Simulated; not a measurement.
NiSi: single-point calculation

NiSi (slab, 8 atoms in the cell), computed with DFT, PBE, dispersion d3bj, plane waves, PAW, no spin polarisation.

The structure derives from an entry of the Crystallography Open Database. Figures and captions count atoms from 1; the log counts them from 0 in places.

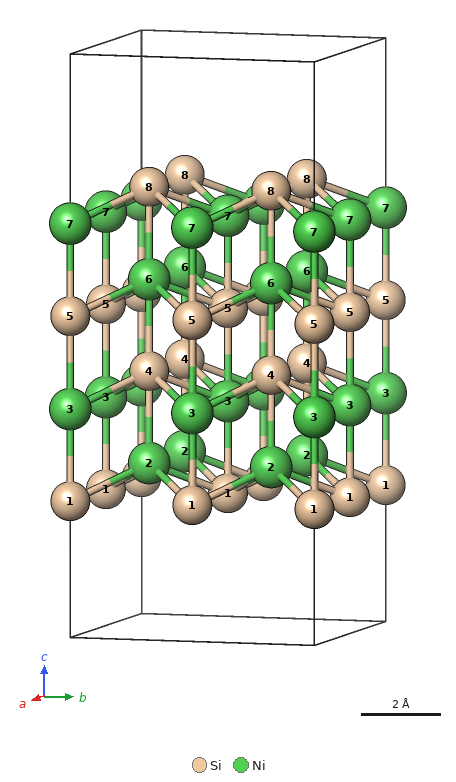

The structure (ball-and-stick view of the 2 × 2 repeat of the cell, with the vacuum cut short, seen slightly off an axis; atoms are numbered from 1 in the order of the input). An atom can appear more than once, as a periodic image. Near neighbours in the periodic cell (some may lie outside the picture): Si has 5 Ni at 2.36 to 2.40 Å; Ni has 5 Si at 2.36 to 2.40 Å; Ni has 6 Si at 2.36 to 2.40 Å; Si has 6 Ni at 2.36 to 2.40 Å.

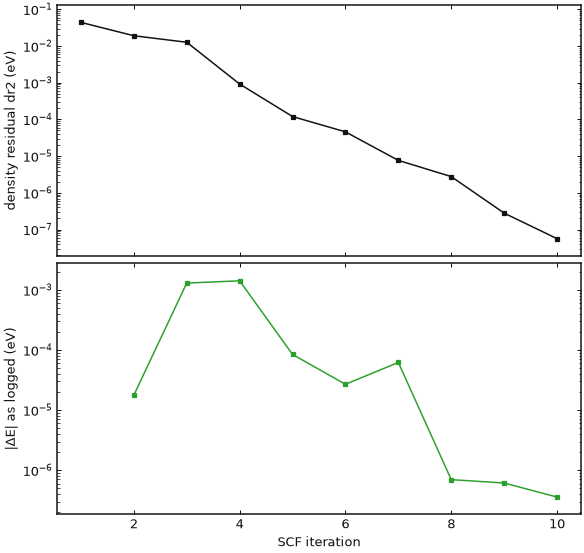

Convergence of the self-consistent field: density residual dr2 and size of the energy change against the SCF iteration. The residual falls at every step.

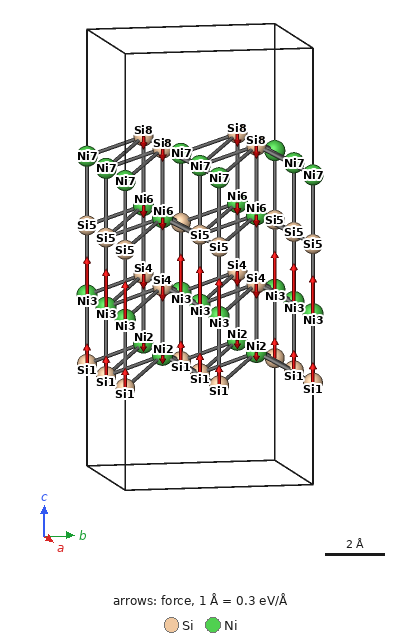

Forces on the atoms as red arrows (ball-and-stick view of the 2 × 2 repeat of the cell, with the vacuum cut short, seen slightly off an axis; atoms are numbered from 1 in the order of the input). The largest act on Ni3 (0.40 eV/Å); Si1 (0.21 eV/Å); Si4 (0.16 eV/Å); Si8 (0.14 eV/Å), among others. The geometry is not a stationary point of this energy.

The input and output of the run follow.

**Input**
```yaml
crystal:
  lattice:
    - [3.055283566, 0.0, 0.0]
    - [0.0, 3.2583147222, 0.0]
    - [0.0, 0.0, 24.941752504]
  atoms:
    - { symbol: Si, position: [0.0, 0.0, 0.3407940159] }
    - { symbol: Ni, position: [0.5, 0.5, 0.3758171614] }
    - { symbol: Ni, position: [0.0, 0.0, 0.4353673192] }
    - { symbol: Si, position: [0.5, 0.5, 0.4703904646] }
    - { symbol: Si, position: [0.0, 0.0, 0.5309488787] }
    - { symbol: Ni, position: [0.5, 0.5, 0.5648180199] }
    - { symbol: Ni, position: [0.0, 0.0, 0.625971656] }
    - { symbol: Si, position: [0.5, 0.5, 0.6596882345] }
basis:
  ecutwfc: 420
kpoints:
  mp_grid: { grid: [9, 9, 1] }
hamiltonian:
  xc: pbe
  dispersion: d3bj
scf:
  occupations: { method: gaussian, width: 0.1 }
output:
  forces: true
  eigenvalues: true
efield:
  axis: 3
  dipole_correction: true
  ramp_width: 0.04
```

Launch command:
```bash
dft run input.yaml --threads 2 --pin off --max-ram 5120MiB --backend cpu --events-out ev --progress --plain --runs-dir out
```

**Output**
```
Engine: dft, aarch64-unknown-linux-gnu
Pseudopotentials: kind: paw
Pseudopotential: Si, paw, valence charge 4, recommended cutoff 420 eV (normal), Si.paw
Pseudopotential: Ni, paw, valence charge 18, recommended cutoff 420 eV (normal), Ni.paw
Functional definition: PBE
  parameter kappa = 0.804
  parameter beta = 0.06672455060314922
  exchange = pbe_x(kappa = kappa, mu = beta*pi^2/3)
  correlation = pbe_c(beta = beta)
Crystal: 8 atoms, lattice volume = 248.297 Å³
Basis set: ecut = 420 eV, 4863 PW (Γ), exchange–correlation on 48×48×360 points (8 copies of the dense FFT grid, shifted against one another)
Bands: 53, of which v1, the nominal top of the filled ones, is band 44 counted from 1 (43 counted from 0)
Symmetry: 4 space group operations
Space group: Pmm2 (ITA 25), of the structure as read, at distance tolerance 6.3e-5 Å
k-points: 25 of 81
Non-local potential: Si, projectors of the file, l = 0: 2, l = 1: 2, l = 2: 2
Non-local potential: Ni, projectors of the file, l = 0: 3, l = 1: 2, l = 2: 3, l = 3: 1
PAW form: soft (Blöchl's): semilocal exchange-correlation on the pseudo side does not see the compensation charge
PAW one-centre angular grid: Si, 110 points (default); XC on 64 Gauss nodes
PAW one-centre angular grid: Ni, 590 points (default); XC on 64 Gauss nodes
Initial density: superposition of atomic densities (neutral atoms: chi_scale 0, normalization atom), corrected by the library's trained network
Initial wavefunctions: pseudopotential atomic-orbital guess
Functional: x = pbe(κ = 0.804, μ = 0.2195149727645171), c = pbe(β = 0.06672455060314922)
SCF iter   1: F=—  HF=-25906.337628 eV  |F-HF|=—  |Δ(HF+E_count)|=         —  Δρ=3.58e-3  dr2=4.42e-2  ethr=1.77e-3  p=0.002 e·Å  D=1.57e-3 V/Å  ΔV_dip=-0.04 eV  dr2_dipole=2.10e-5  V_vac-E_F(+/−)=4.59/4.63 eV  ⟨swp⟩=11.0  Hψ=6803  notcnv=0  defer=4
efield: sawtooth ramp at fractional position 0.9802 (placed from the atoms, in the widest stretch of the axis that holds none; the zero of the levels goes with the place), width 0.0400; the density the first Hamiltonian is built on has a dipole p = 0.002 e·Å; the dipole correction subtracts the counter field D = 1.57e-3 V/Å, which shifts the + side's vacuum level by -0.04 eV against the − side's; the planar-averaged density in the ramp window peaks in size at 2.2e-5 e/Å³
preconditioner: auto → LDOS  [metal: Δε(μ)=0.024 eV  Ē_g=6.256 eV  σ=0.100 eV  W_gap=0.14  n_scr=54 (ndim 8)  ℏωp=17.6 eV  f_vac=0.549  D(μ)=3.60/eV (n_scr^D=12)  β→1.0]
SCF iter   2: F=—  HF=-25906.337646 eV  |F-HF|=—  |Δ(HF+E_count)|=   1.77e-5  Δρ=2.07e-3  dr2=1.91e-2  ethr=5.02e-5  p=0.002 e·Å  D=1.46e-3 V/Å  ΔV_dip=-0.04 eV  dr2_dipole=8.72e-5  V_vac-E_F(+/−)=4.59/4.63 eV  ⟨swp⟩=2.6  Hψ=2970  notcnv=0  defer=38
SCF iter   3: F=—  HF=-25906.336342 eV  |F-HF|=—  |Δ(HF+E_count)|=   1.30e-3  Δρ=2.61e-3  dr2=1.27e-2  ethr=2.17e-5  p=0.002 e·Å  D=1.46e-3 V/Å  ΔV_dip=-0.04 eV  dr2_dipole=2.60e-7  V_vac-E_F(+/−)=4.58/4.61 eV  ⟨swp⟩=2.1  Hψ=2141  notcnv=0  defer=38
SCF iter   4: F=—  HF=-25906.334921 eV  |F-HF|=—  |Δ(HF+E_count)|=   1.42e-3  Δρ=3.00e-4  dr2=9.23e-4  ethr=1.45e-5  p=0.002 e·Å  D=1.47e-3 V/Å  ΔV_dip=-0.04 eV  dr2_dipole=8.07e-7  V_vac-E_F(+/−)=4.57/4.61 eV  ⟨swp⟩=2.3  Hψ=1737  notcnv=0  defer=38
SCF iter   5: F=—  HF=-25906.334836 eV  |F-HF|=—  |Δ(HF+E_count)|=   8.44e-5  Δρ=1.71e-4  dr2=1.20e-4  ethr=1.05e-6  p=0.002 e·Å  D=1.48e-3 V/Å  ΔV_dip=-0.04 eV  dr2_dipole=9.67e-7  V_vac-E_F(+/−)=4.56/4.60 eV  ⟨swp⟩=2.1  Hψ=1919  notcnv=0  defer=38
SCF iter   6: F=—  HF=-25906.334863 eV  |F-HF|=—  |Δ(HF+E_count)|=   2.69e-5  Δρ=1.55e-4  dr2=4.59e-5  ethr=1.37e-7  p=0.002 e·Å  D=1.48e-3 V/Å  ΔV_dip=-0.04 eV  dr2_dipole=2.79e-7  V_vac-E_F(+/−)=4.56/4.59 eV  ⟨swp⟩=2.0  Hψ=1858  notcnv=0  defer=38
SCF iter   7: F=—  HF=-25906.334925 eV  |F-HF|=—  |Δ(HF+E_count)|=   6.21e-5  Δρ=6.37e-5  dr2=7.66e-6  ethr=5.21e-8  p=0.002 e·Å  D=1.49e-3 V/Å  ΔV_dip=-0.04 eV  dr2_dipole=2.04e-10  V_vac-E_F(+/−)=4.55/4.59 eV  ⟨swp⟩=2.0  Hψ=1793  notcnv=0  defer=37
SCF iter   8: F=—  HF=-25906.334926 eV  |F-HF|=—  |Δ(HF+E_count)|=   6.96e-7  Δρ=4.04e-5  dr2=2.77e-6  ethr=8.70e-9  p=0.002 e·Å  D=1.49e-3 V/Å  ΔV_dip=-0.04 eV  dr2_dipole=2.12e-9  V_vac-E_F(+/−)=4.55/4.59 eV  ⟨swp⟩=2.3  Hψ=2077  notcnv=0  defer=37
SCF iter   9: F=—  HF=-25906.334927 eV  |F-HF|=—  |Δ(HF+E_count)|=   6.12e-7  Δρ=1.28e-5  dr2=2.80e-7  ethr=3.15e-9  p=0.002 e·Å  D=1.50e-3 V/Å  ΔV_dip=-0.04 eV  dr2_dipole=1.90e-9  V_vac-E_F(+/−)=4.55/4.59 eV  ⟨swp⟩=2.0  Hψ=1809  notcnv=0  defer=37
SCF iter  10: F=-25906.334927 eV  HF=-25906.334927 eV  |F-HF|=8.18e-8  |Δ(HF+E_count)|=   3.57e-7  Δρ=5.45e-6  dr2=5.63e-8  ethr=1.14e-10  p=0.002 e·Å  D=1.50e-3 V/Å  ΔV_dip=-0.04 eV  dr2_dipole=1.29e-9  V_vac-E_F(+/−)=4.55/4.59 eV  ⟨swp⟩=15.5  Hψ=6480  notcnv=0
SCF 1 converged in 10 iterations: F = -25906.334927 eV  dr2 = 5.63e-8
  greatest PAW one-centre occupation: 1.001 electrons in one spin orbital (limit 2), on the Ni atom at site 6 (counted from 0), in its partial waves of l = 1
SCF converged after 10 iterations
Free energy (F): -25906.334927 eV
Harris-Foulkes:  -25906.334927 eV  (|F-HF|=8.18e-8)
Internal energy: -25906.318125 eV  (E = F + TS)
E sigma→0 (E₀):  -25906.326526 eV
Entropy (-TS):   -0.016802 eV (-2.100 meV/atom)
Fermi energy:    2.998464 eV
Dipole field:    D = 0.001454 V/Å  (p = 0.001996 e·Å, saw-weighted, corrected)
Work function:   Φ+ = 4.5519 eV   Φ− = 4.5882 eV
Levels:          The Fermi level and band energies are counted from a zero that moves with the ramp; work functions are not
--- Per-component energies (eV) ---
  E_band       = -2306.482803
  E_kinetic    = 1301.272780
  E_local      = -138065.475246  (includes V_loc(G=0)·N_el)
  E_nonlocal   = 2648.271930
  E_hartree    = 67281.728909
  E_xc         = -562.606752
  E_vxc        = -627.940682  (∫ρ·V_xc dr)
  E_paw        = -8577.093254  (= ΣΔE_a)
  E_vpaw       = -2126.106968  (= ΣTr[D̂ρ^β])
  E_aug_tail   = 0.002242  (compensation charges beyond the density's cutoff)
  E_efield     = 0.000001  (sawtooth field / dipole correction)
  E_vefield    = -0.000781  (∫n·V_field dr)
  E_ewald      = 50070.523816
  E_disp       = -2.942552  (pairwise vdW)
  E_smearing   = -0.016802  (= −TS)
  E_closure    = -0.000000  (closes the sum)
  Σ components = -25906.334927   (vs F -25906.334927, Δ=0.00e0)
--- Forces (eV/Å), atoms counted from 1 ---
  atom   1  Si     0.00000000     0.00000000     0.21384414
  atom   2  Ni     0.00000000     0.00000000    -0.09451170
  atom   3  Ni     0.00000000     0.00000000     0.39878136
  atom   4  Si     0.00000000     0.00000000    -0.15998169
  atom   5  Si     0.00000000     0.00000000    -0.03570654
  atom   6  Ni     0.00000000     0.00000000    -0.13419706
  atom   7  Ni     0.00000000     0.00000000    -0.04981499
  atom   8  Si     0.00000000     0.00000000    -0.13841994
  max |Σ_I F_I| component: 6.43e-6 eV/Å
--- Band table (eV; the first three rows and the last of 25) ---
  k-point 0: bands = ["-100.8234", "-100.7756", "-100.4584", "-100.4206", "-61.3514", "-61.3059", "-61.1906", "-61.1409", "-61.1386", "-61.0889", "-60.8816", "-60.8701", "-60.8558", "-60.8526", "-60.8222", "-60.8127", "-10.2752", "-7.9309", "-7.3317", "-5.6428", "-2.6299", "-1.0874", "-0.9892", "-0.7446", "-0.5999", "-0.3774", "0.1562", "0.3767", "0.4694", "0.5156", "0.5161", "0.5879", "0.6430", "0.6627", "0.7165", "0.7600", "0.9239", "1.0180", "1.2590", "1.3404", "1.3550", "2.3779", "2.9638", "4.3606", "4.6593", "5.0054", "5.9981", "6.0026", "6.2861", "6.3778", "7.2832", "7.3530", "7.7106"]
  k-point 1: bands = ["-100.8234", "-100.7755", "-100.4584", "-100.4206", "-61.3514", "-61.3059", "-61.1912", "-61.1415", "-61.1385", "-61.0888", "-60.8814", "-60.8706", "-60.8556", "-60.8526", "-60.8228", "-60.8127", "-10.1088", "-7.7626", "-7.1765", "-5.5175", "-2.5351", "-1.3959", "-0.9327", "-0.8071", "-0.6328", "-0.4978", "0.0895", "0.3164", "0.3519", "0.4062", "0.4645", "0.4780", "0.5397", "0.6444", "0.8299", "0.9603", "0.9931", "1.1125", "1.1986", "1.2871", "1.2999", "1.9987", "2.6997", "3.7292", "4.6148", "4.7299", "4.9677", "6.5242", "6.5766", "6.7602", "7.3851", "7.4505", "7.5764"]
  k-point 2: bands = ["-100.8233", "-100.7755", "-100.4583", "-100.4206", "-61.3514", "-61.3059", "-61.1927", "-61.1431", "-61.1383", "-61.0885", "-60.8811", "-60.8721", "-60.8553", "-60.8527", "-60.8242", "-60.8128", "-9.6139", "-7.2680", "-6.7235", "-5.2007", "-2.6095", "-2.3166", "-0.9665", "-0.8958", "-0.7474", "-0.5459", "-0.0580", "0.1010", "0.1435", "0.2031", "0.3435", "0.3912", "0.4634", "0.6028", "0.9516", "1.0034", "1.0392", "1.1959", "1.2408", "1.2778", "1.2903", "1.3496", "2.3122", "2.6120", "3.4349", "4.3477", "5.2574", "6.0894", "6.9132", "7.3449", "7.6050", "7.9414", "7.9980"]
  k-point 24: bands = ["-100.8227", "-100.7748", "-100.4577", "-100.4200", "-61.3500", "-61.3044", "-61.1945", "-61.1491", "-61.1449", "-61.0995", "-60.8807", "-60.8734", "-60.8624", "-60.8549", "-60.8254", "-60.8223", "-5.1936", "-4.5157", "-3.9187", "-3.8359", "-3.2939", "-2.9296", "-1.0909", "-1.0541", "-0.9821", "-0.8033", "-0.7356", "-0.6361", "-0.3071", "-0.2766", "-0.2363", "-0.1905", "0.0536", "0.0960", "1.1345", "1.1525", "1.2630", "1.3187", "1.5306", "1.5606", "1.6403", "1.7195", "2.2884", "2.3113", "3.2067", "3.3425", "3.7136", "4.2224", "4.4294", "4.4627", "4.9315", "5.0974", "5.1473"]
```

**Results in brief**

- outcome: converged
- electrons treated: 88
- free energy: −25906.3349 eV
- Fermi energy: 2.998 eV
- gap on the k-point mesh: none (metallic)
- largest force (length of the vector): 0.399 eV/Å
- hardware: 2 threads of Arm Neoverse V2, 24 GiB of memory available, shared host
- wall time: 17 s (CPU time 33 s)
- peak memory: 0.58 GiB

Settings chosen away from the usual ones: hamiltonian.dispersion set to d3bj. The run has no spin polarisation, so a magnetic state may lie lower.
